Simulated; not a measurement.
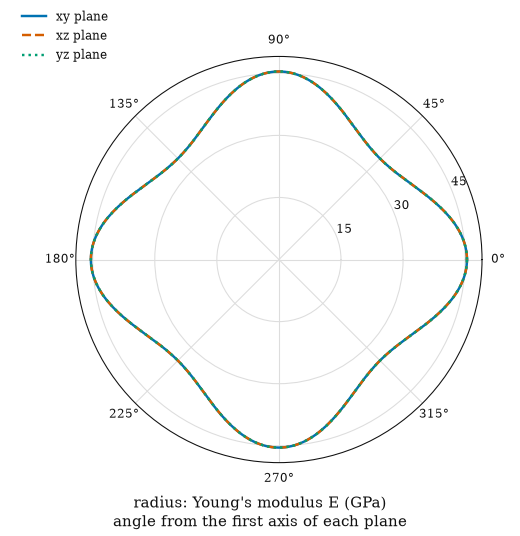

The figure shows the Young's modulus as a function of direction in the xy, xz and yz planes.

Computed with an electronic-structure code: all-electron LAPW DFT, no spin polarisation; elastic constants in Voigt order on the axes of the given cell. Level: LDA.

Q: For which of these solids was it computed?
A. NaCl, Fm-3m (No. 225), 21.8 Å³/atom
B. C, Fd-3m (No. 227), 5.7 Å³/atom
C. GaAs, F-43m (No. 216), 22.6 Å³/atom

A: A, NaCl: E along x, y, z: 45.4, 45.4, 45.4 GPa. The others give: GaAs, E along x, y, z: 82, 82, 82 GPa; C, E along x, y, z: 1020, 1020, 1020 GPa.

For C, limits of the calculation: cell stressed by over 3 GPa.

Timing: 3 timed runs behind this (LDA elastic-constant) took 16 to 78 s of wall time each, on one thread of various Arm Neoverse and Intel Xeon processors. Shared hosts; development build.
